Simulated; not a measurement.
## CoH₄Br₂O₂: an electron-density study

Space group C2/m; spin-polarised. Net moment 3.0 μB in the 9-atom cell of the calculation; other magnetic orders weren't tried. Effective Hubbard U: 3.3 eV on Co d. The cell comes from a database of computed structures, not from a measurement.

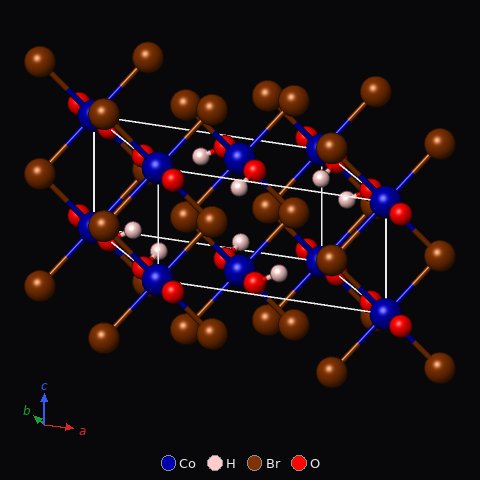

The conventional cell.

Input file:

```
crystal:
  lattice:
    - [3.9864266306, -4.3737944473, 0.0]
    - [3.9864266306, 4.3737944473, 0.0]
    - [-0.7456820419, 0.0, 3.7375535565]
  atoms:
    - { symbol: Co, position: [0.0, 0.0, 0.0], spin: 3.0 }
    - { symbol: H, position: [0.210937, 0.614405, 0.855621] }
    - { symbol: H, position: [0.385595, 0.789063, 0.144379] }
    - { symbol: H, position: [0.614405, 0.210937, 0.855621] }
    - { symbol: H, position: [0.789063, 0.385595, 0.144379] }
    - { symbol: Br, position: [0.7627745, 0.7627745, 0.408741] }
    - { symbol: Br, position: [0.2372255, 0.2372255, 0.591259] }
    - { symbol: O, position: [0.767926, 0.232074, 0.0] }
    - { symbol: O, position: [0.232074, 0.767926, 0.0] }
magnetization:
  spin_polarized: true
basis:
  ecutwfc: 420
  fft_grid_basis: typed
kpoints:
  mp_grid: { grid: [4, 4, 8] }
hamiltonian:
  xc: pbe
  hubbard: { sites: [{ species: Co, l: d, u_eff: 3.32 }] }
scf:
  occupations: { method: gaussian, width: 0.05 }
output:
  forces: true
  stress: true
  eigenvalues: true
  bader: true
  write_density: true
  volumetric_format: npy
  populations: true
  elf: true
```

Run with:

```sh
dft run input.yaml --threads 2 --pin off --max-ram 4096MiB --backend cpu --events-out ev --progress --plain --runs-dir out
```

The picture shows the conventional cell (a = 7.97 Å, b = 8.75 Å, c = 3.81 Å, α = 90.00°, β = 101.28°, γ = 90.00°).

Computed with DFT PBE+U, scalar-relativistic, plane waves, PAW.

Core electrons are frozen (PAW), so the maps are meaningful between the atoms, not at the nuclei.

### 1. Bonding charge

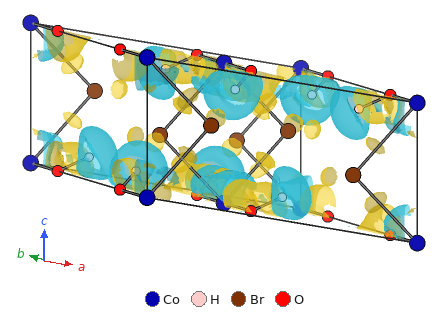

Density of the crystal less the sum of free-atom densities: yellow surfaces at +0.05 and cyan ones at −0.05 e/Å³, in the conventional cell seen slightly off an axis (the regions close to the nuclei are left out). Cores are masked to 0.8 Å (Co), 0.4 Å (H), 0.8 Å (Br) and 0.6 Å (O).

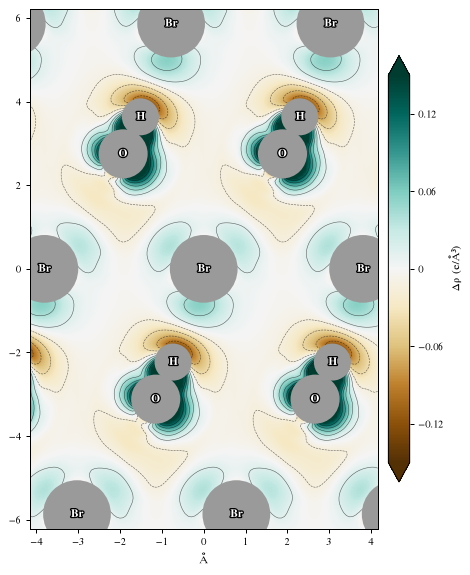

Second picture: a map on the (110) plane of the conventional cell, with grey discs over the atomic cores.

Read the map: where is density gained and where lost?

H–O (0.99 Å): Δρ is +0.48 e/Å³ at the midpoint (inside or at the edge of a masked core, so read it with care).
Co–O (2.03 Å): Δρ is about zero at the midpoint (close to a masked core, so read it with care) (this contact isn't in the plane drawn).
Br–Co (2.64 Å): Δρ is +0.03 e/Å³ at the midpoint (this contact isn't in the plane drawn).
Over the whole cell, outside the masked cores, the largest gain lies at the edge of the masked cores of H and O, and the largest loss lies at the edge of the masked core of Co.
In all about 0.18 e an atom is rearranged against the free atoms.
Bader charges: Co +1.21, H +0.59, Br −0.60 and O −1.20 e.

### 2. One group of states

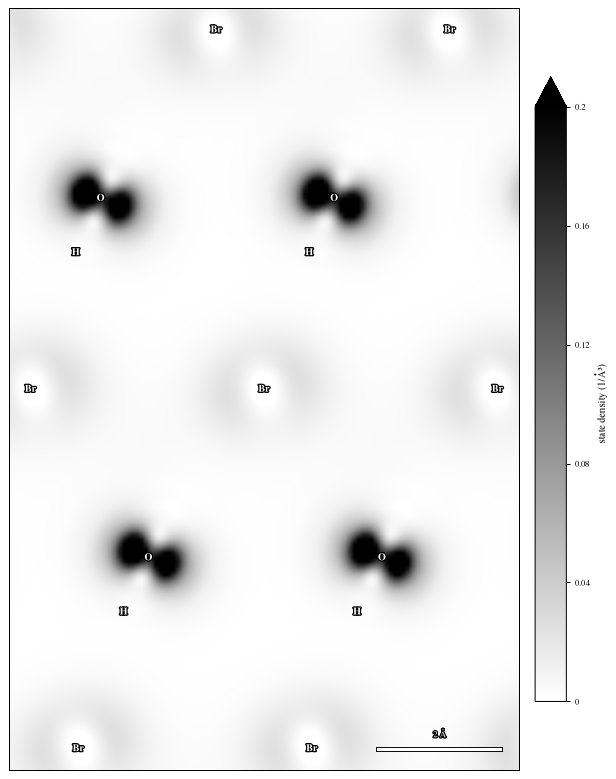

Density of the Kohn–Sham states from −4.2 to −2.1 eV about the valence-band maximum (the middle third of the upper valence band), scaled to one electron a cell: a map on the (110) plane of the conventional cell.

Describe these states.

Löwdin projections on the PAW files' atomic orbitals give O 2p (35 %), Co 3d (30 %) and Br 4p (30 %).
In space (atomic cells sized by Bader volumes) the density divides as O about 35 %, Br about 30 %, Co about 30 % and H little.
Its net spin polarisation is +15 % (up less down).
Little of the density lies between the atoms' surroundings.

### 3. Doping

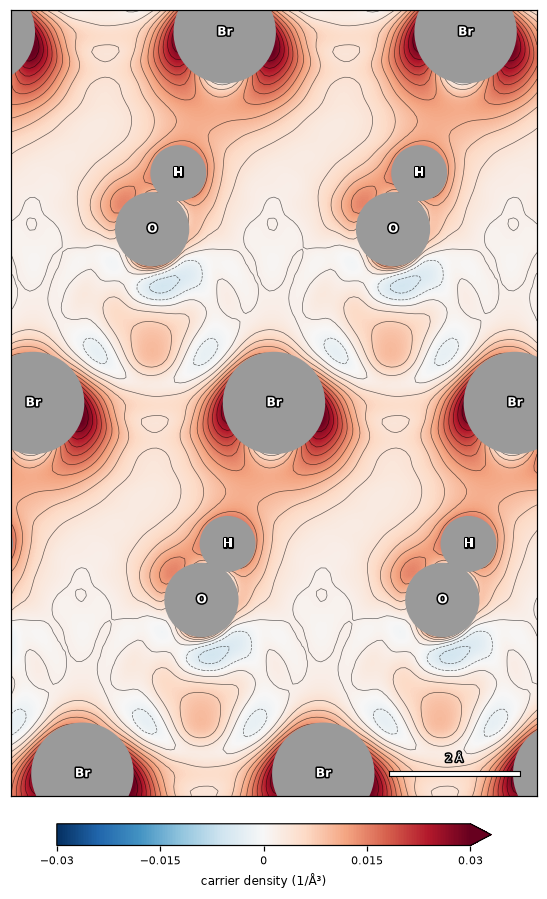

Where the extra electron sits when 0.25 electron is added to the 9-atom cell of the calculation (uniform compensating background, atoms fixed); the change of density for each carrier, counted positive where the carrier is: a map on the (110) plane of the conventional cell, with grey discs over the atomic cores. Cores are masked to 0.8 Å (Co), 0.4 Å (H), 0.8 Å (Br) and 0.6 Å (O).

Describe the change of density.

Summed over atomic cells sized by the Bader volumes, the added electron divides as Br about 45 %, Co about 35 %, O about 15 % and H little; the most favoured element is Co, which fills 10 % of the volume.
Over the whole cell, outside the cores, it is densest at the edge of the masked core of Co.
Screening moves a further 0.2 e the other way for each carrier.
These are shares of the net change, screening included; the states that take the carrier can be more concentrated.
The cell's moment goes from 3.00 to 2.75 μB.

### 4. Putting it together

Charge passes from Co (Pauling electronegativity 1.88, the largest loss an atom) to O (3.44, the largest gain), the direction that the scale predicts; the Bader charges fall short of whole formal charges, as they usually do. The electron favours Co (35 % of it on 10 % of the volume), in line with the bottom of the conduction band, which is mainly Co 3d. A carrier enters the states at the band edge, and screening then spreads part of it over the cell.

Run times: 3 timed runs behind this (inputs of 9 atoms) needed 72 s to 2.7 min of wall time each, on 2 threads of Arm Neoverse V1. The hosts were shared, and the program was a development build.
